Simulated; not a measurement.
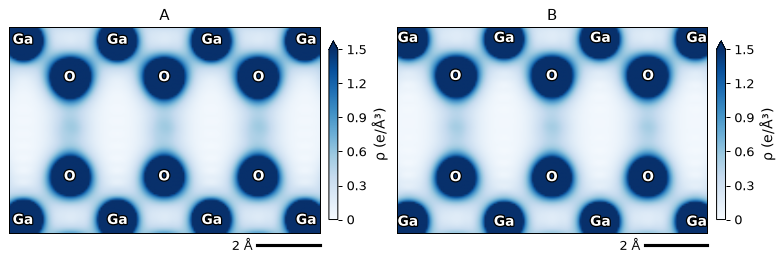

Ga$_{2}$O$_{3}$. The valence electron density of two cells that differ in size, on the (010) plane of each (indices in the axes of the calculation cell), at one length scale and on one colour scale; one has 10.4 and the other 11.1 Å³ an atom.

All numbers below come from DFT, PBE, plane-wave PAW, default files, scalar-relativistic.

The density is the valence pseudo-density of a PAW calculation; it isn't the true density close to the nuclei.

The larger cell:

```
CELL_PARAMETERS angstrom
0.00000 -3.09667 0.00000
6.22678 1.54833 0.00000
-1.41317 0.00000 5.74043
ATOMIC_POSITIONS crystal
Ga 0.09014 0.18028 0.79498
Ga 0.90986 0.81972 0.20502
Ga 0.65832 0.31665 0.31412
Ga 0.34168 0.68335 0.68588
O 0.16267 0.32534 0.10970
O 0.83733 0.67466 0.89030
O 0.17384 0.34769 0.56487
O 0.82616 0.65231 0.43513
O 0.49558 0.99116 0.25695
O 0.50442 0.00884 0.74305
```

The smaller cell: a = 3.037 Å, b = 6.293 Å, c = 5.798 Å, α = 103.41°, β = 90.00°, γ = 103.96°.

Which is the denser cell? Describe the effect of the change.

Panel A is the smaller cell, by 6 % in volume. From the larger cell to the smaller, one Ga–O contact goes from 1.97 to 1.94 Å, and the density at its midpoint from 0.63 to 0.67 e/Å³; the pressure goes from −1.5 to 10 GPa; the Kohn–Sham gap goes from 1.9 eV to 2.4 eV.

Cost: of two timed runs behind this (inputs of 10 atoms), the shorter needed 10 s of wall time and the longer 37 s, on 4 threads of AMD EPYC 9R14 (Zen 4). Launch command: `dft run input.yaml --threads 4 --pin off --max-ram 8192MiB --backend cpu --events-out ev --progress --plain --runs-dir out`. The hosts were shared, and the program was a development build.
